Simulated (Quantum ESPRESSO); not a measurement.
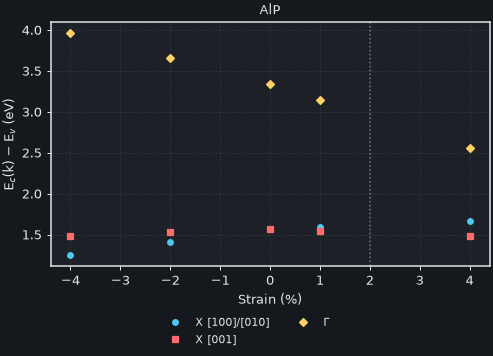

Lowest conduction level at each named k point, counted from the valence-band top at Γ. One run is left out (dotted line).

System: zincblende AlP, space group F-43m, 2 atoms in the primitive cell; unstrained, cubic a = 5.451 Å. The cell is strained along x and y by the value listed, with the other lengths fixed. The atoms are relaxed in each cell. Points keep the names of the unstrained cell; those that the strain makes unlike carry their directions on the cubic axes x, y, z. Method: PBE, SSSP 1.3 efficiency PBE, no spin polarisation, no spin-orbit coupling, 8×8×8 k mesh, 748 eV cutoff, Fermi-Dirac smearing of 0.05 eV (Quantum ESPRESSO 7.5).

```
strain  X [100]/[010] (eV)  X [001] (eV)  Γ (eV)
  −4 %                1.25          1.48    3.97
  −2 %                1.42          1.53    3.66
   0 %                1.57          1.57    3.35
  +1 %                1.60          1.55    3.14
  +4 %                1.67          1.48    2.56
```

Fill in the row for +2 %.

Fits through the other points give 1.64 eV at X [100]/[010], 1.54 eV at X [001] and 2.96 eV at Γ (parabolas). The run itself gives 1.62, 1.52 and 2.94 eV, within 0.02 eV of the estimates.

How does the strain split the X points of the conduction band?

Unstrained, the X points are equivalent. At −4 % the lowest conduction level is 1.25 eV at X [100]/[010] and 1.48 eV at X [001] above the valence top, a splitting of 0.24 eV, or 59 meV for each 1 % of strain on average.

The strain splits the threefold valence top at Γ, and levels count from its highest part. The relaxation stopped at its first step, so nothing moved. LDA, GGA and most meta-GGA functionals understate gaps.

Cost: 6 timed runs behind this (PBE relaxation; inputs of 2 atoms) needed 22 to 38 s of wall time each (median 29 s), on one thread of Arm Neoverse V1. Launch command: `OMP_NUM_THREADS=1 pw.x -in pw.in > pw.out`. The hosts were shared with other jobs.
